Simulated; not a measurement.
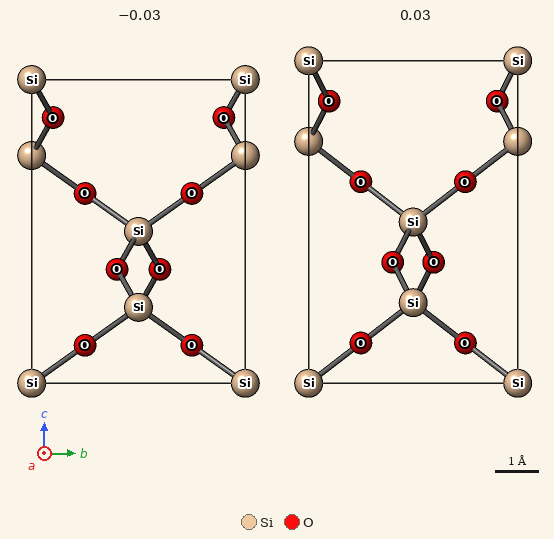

A crystal of SiO₂ (set up in I-42d), under uniaxial strain along c (a, b and atoms relaxed), with energies (extrapolated to zero smearing) counted from the relaxed crystal, which is the row at zero. The picture shows the first and the last member. A ball-and-stick model of the cell of the calculation, seen along the a axis.

Computed with an electronic-structure code: DFT r2SCAN, scalar-relativistic, plane waves, PAW. Settings: plane-wave cutoff 500 eV; k-point mesh 6 × 6 × 4; occupations gaussian; smearing width 0.02 eV; no spin polarisation; force threshold 0.008 eV/Å.

```json
{"strain": "−0.03", "energy (meV/atom)": "3.13", "a (Å)": "4.994", "c (Å)": "7.098", "band gap (eV)": "6.61"}
{"strain": "−0.015", "energy (meV/atom)": "?", "a (Å)": "?", "c (Å)": "?", "band gap (eV)": "?"}
{"strain": "0.0", "energy (meV/atom)": "0.00", "a (Å)": "4.949", "c (Å)": "7.318", "band gap (eV)": "6.55"}
{"strain": "0.015", "energy (meV/atom)": "0.93", "a (Å)": "4.917", "c (Å)": "7.428", "band gap (eV)": "6.52"}
{"strain": "0.03", "energy (meV/atom)": "3.66", "a (Å)": "4.885", "c (Å)": "7.537", "band gap (eV)": "6.48"}
```

**One row is withheld. What does the calculation give there?**

A parabola through three neighbouring rows (−0.03, 0.0, 0.015) gives, with Lagrange weights, (0.3333)(3.13) + (1.0000)(0.00) + (−0.3333)(0.93) = 0.73 meV/atom. The calculation gives 0.78 meV/atom (a = 4.980 Å, c = 7.208 Å). The estimate is 0.05 meV/atom too low. For the gap a parabola through the rows −0.03, 0.0, 0.015 gives 6.58 eV, and the calculation 6.57 eV (semilocal gaps, lower than measured ones as a rule).

The whole series:

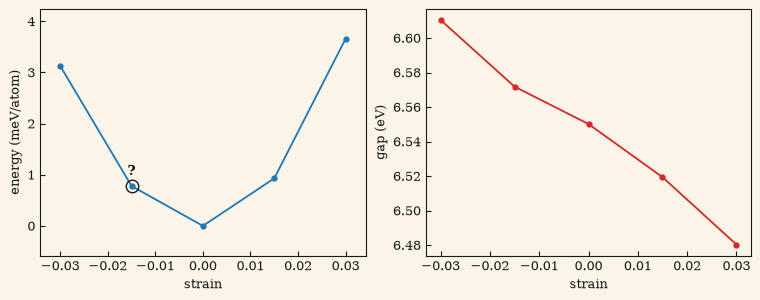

Whether another phase lies lower wasn't checked.

Wall-clock times with 12 atoms in the input, where recorded: r2SCAN single point, 34 s; r2SCAN cell relaxation (4 runs), 2.4 to 4.2 min each. They ran on one thread of Arm Neoverse V2. Launch command: `dft run input.yaml --threads 1 --pin off --max-ram 2560MiB --backend cpu --events-out ev --progress --plain --runs-dir out`. This isn't a like-for-like benchmark. The hosts were shared, so the times are rough. The program was a development build.
